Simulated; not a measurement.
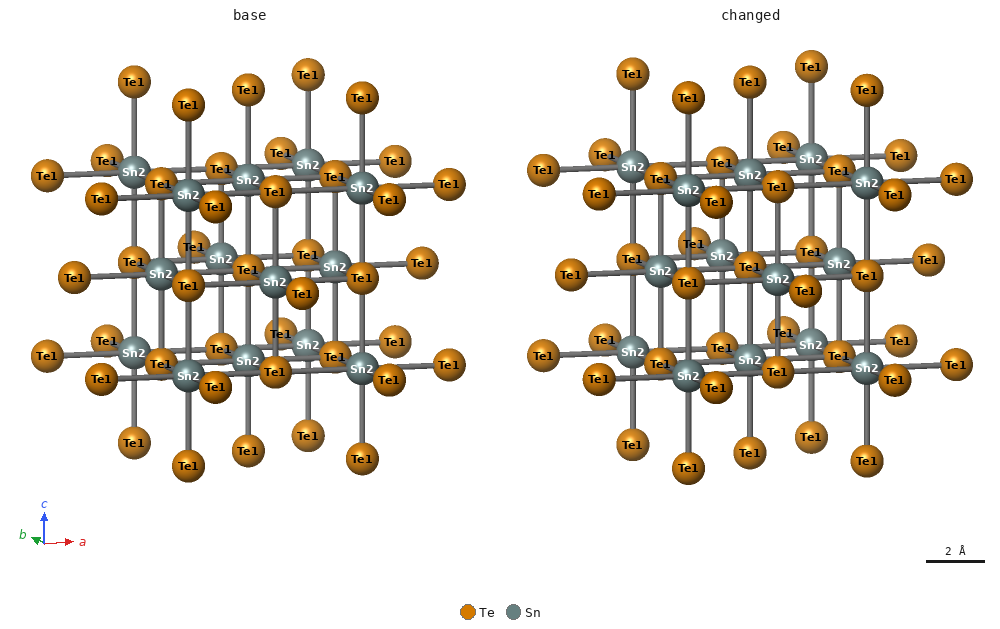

Left: a symmetric starting cell of SnTe (made from another compound by putting Sn in place of Pb). Right: the same structure after one change, at the same scale. A ball-and-stick model of the conventional cell (4 times the calculation's cell), seen slightly off an axis. Lengths and directions refer to the drawn axes.

Level of theory: DFT PBEsol, scalar-relativistic, plane waves, PAW. Settings: plane-wave cutoff 420 eV; k-point mesh 10 × 10 × 10; occupations gaussian; smearing width 0.01 eV; no spin polarisation.

Question: Which change leads from the left to the right?

Answer: All lengths are scaled by +2.7 % (volume +8.4 %), the atoms keeping their fractional coordinates. No relaxation follows. The starting cell wasn't computed here and needn't be at equilibrium, so the pressure needn't be due to the change alone.

Question: How do the computed properties respond?

Answer: Near-neighbour distances before and after: Sn–Te 3.179 → 3.266 Å. The space group stays Fm-3m (No. 225). The pressure is −4.1 GPa (not all of it need come from the change, since the unchanged cell can be under pressure at this level too). All forces vanish by symmetry.

Timing: the PBEsol single point behind this (2 atoms in its input) needed 3.4 s (wall time) on one thread (processor not recorded). The program was a development build.
